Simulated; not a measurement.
Given this structure:

```
Zr O
1.0
     5.15363    0.00000    0.00000
     0.00000    5.22616    0.00000
    -0.87073    0.00000    5.25895
Zr O
4 8
Cartesian
  1.2406 0.2201 1.1031
  3.4777 2.8332 1.5264
  3.0423 5.0060 4.1559
  0.8052 2.3930 3.7325
  1.9011 3.9577 2.5131
  2.8172 1.3447 0.1164
  2.3818 1.2684 2.7458
  1.4657 3.8815 5.1426
  0.0556 1.7408 1.8115
  4.6627 4.3539 0.8180
  4.2273 3.4853 3.4475
  -0.3798 0.8722 4.4409
```

Q: Before looking at a picture, describe the arrangement of atoms.

A: Formula: ZrO$_{2}$. It is primitive monoclinic, space group P2_1/c (No. 14). It has 12 atoms to the cell (4 Zr, 8 O). About every Zr there are seven O at 2.05 to 2.27 Å. O takes two kinds of site: 4e with four Zr in a distorted tetrahedral arrangement at 2.15 to 2.27 Å; 4e with three Zr at 2.05 to 2.16 Å. Not all metal-metal contacts are counted. The bonds build a three-dimensional framework.

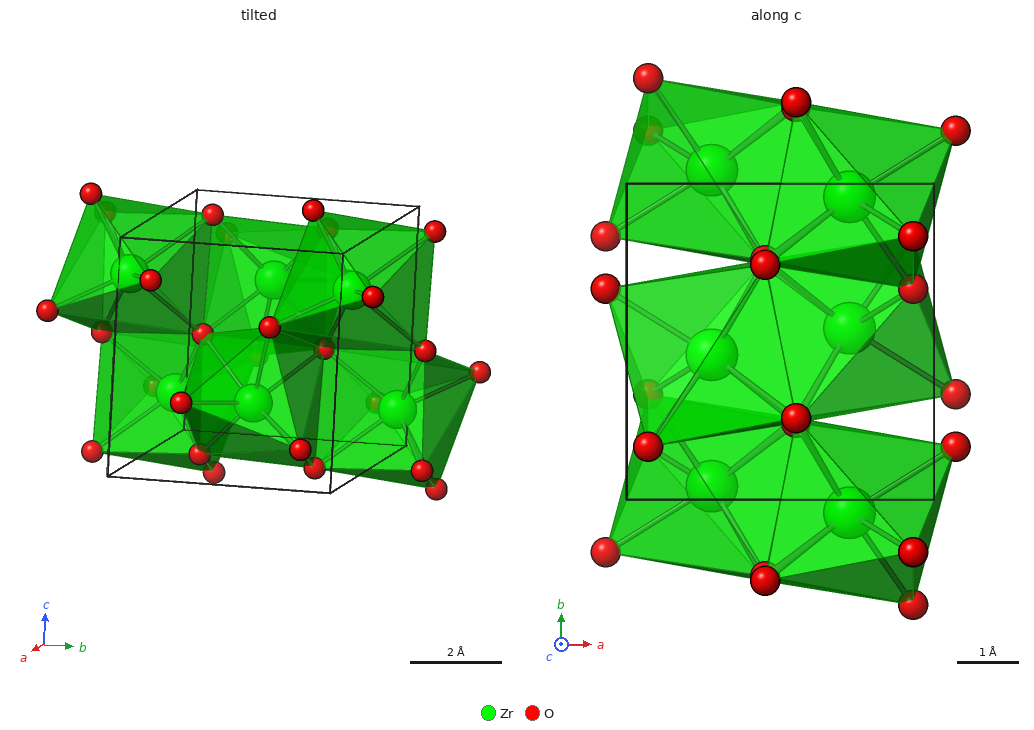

Crystal structure, polyhedral style, seen slightly off an axis and along the c axis. One conventional unit cell is framed, with atoms on its boundary repeated. Some atoms of the next cells are drawn as well.

The model was built from a structure as deposited in the Crystallography Open Database. What is shown is the relaxed result from DFT, r2SCAN, plane waves, PAW.

Timing: the r2SCAN relaxation behind this (12 atoms in its input) took 1.9 min of wall time on 4 threads of Arm Neoverse N1, with a peak memory of 0.94 GiB. Command: `dft run input.yaml --threads 4 --pin off --max-ram 7372MiB --backend cpu --events-out ev --progress --plain --runs-dir out`. The host was shared with other jobs. The program was a development build.
